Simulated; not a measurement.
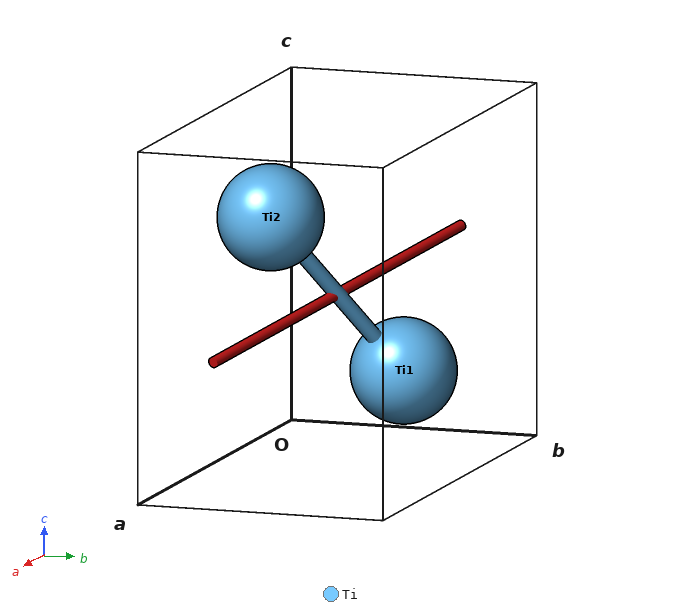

The coloured rod is the axis of a symmetry operation of the crystal. Crystal: Ti, the geometry relaxed with DFT PBEsol, scalar-relativistic, plane waves, PAW. Geometry calculated from the standardised cell; symmetry tolerance 0.002 Å.

a = 2.900 Å, b = 2.900 Å, c = 4.591 Å, α = 90.00°, β = 90.00°, γ = 120.00°.

```csv
atom,x,y,z
Ti1,0.3333,0.6667,0.2500
Ti2,0.6667,0.3333,0.7500
```

Take the operation x, y, z → x−y+1, −y+1, −z+1.

Question: What kind of operation is it, and where does it lie?

Answer: It is a 2₁ screw rotation with translation (1/2, 0, 0), about the line along [1 0 0] through (1/2, 1/2, 1/2).

Question: Onto which atom does it carry each atom (up to whole multiples of a, b and c)?

Answer: Ti1 → Ti2, Ti2 → Ti1.

Question: What is the crystal's space group?

Answer: No. 194, P6_3/mmc.

Run time: a run of the PBEsol cell relaxation behind this (2 atoms in its input) took 20 s of wall time on one thread of Intel Xeon 6975P-C (Granite Rapids), with a peak memory of 0.47 GiB. The host was shared with other jobs. The program was a development build.
